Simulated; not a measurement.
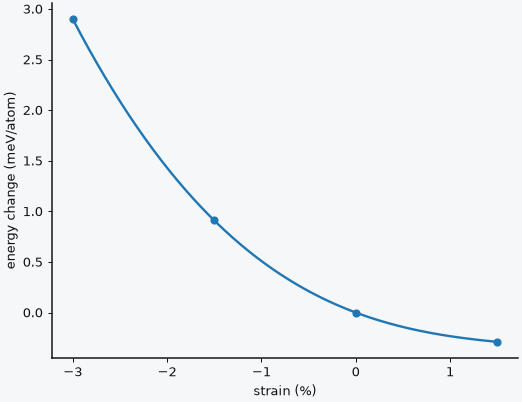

Plotted: energy change against strain.

Calculation: energy, stress and cell of a relaxed crystal along a series of strains, atoms and what the cell freedom names relaxed within the symmetry; plane waves with PAW datasets, Γ-centred k mesh; energies extrapolated to zero smearing. Level: PBE, no spin polarisation.

**For which of these solids was it computed?**
A. YTe, Fm-3m (No. 225), 29.3 Å³/atom, strain kind clamped c
B. NbB₂, P6/mmm (No. 191), 9.3 Å³/atom, strain kind biaxial ab
C. I, C2/m (No. 12), 51.7 Å³/atom, strain kind biaxial ab

C, I: energy change from −0.29 meV/atom to 2.90 meV/atom. The others give: YTe, energy change from 0.00 meV/atom to 34.77 meV/atom; NbB₂, energy change from 0.00 meV/atom to 63.82 meV/atom.

For I, limits of the calculation: weakly bound, no dispersion correction.

For YTe, limits of the calculation: given cell holds a small stress on this mesh.

Wall times: PBE single point (9 runs, 2 to 4 atoms), 3.1 to 35 s each; PBE cell relaxation (9 runs, 2 to 3 atoms), 12 s to 1.9 min each. They ran on one thread (processor not recorded). The times give a sense of scale, and aren't a controlled comparison. The program was a development build.
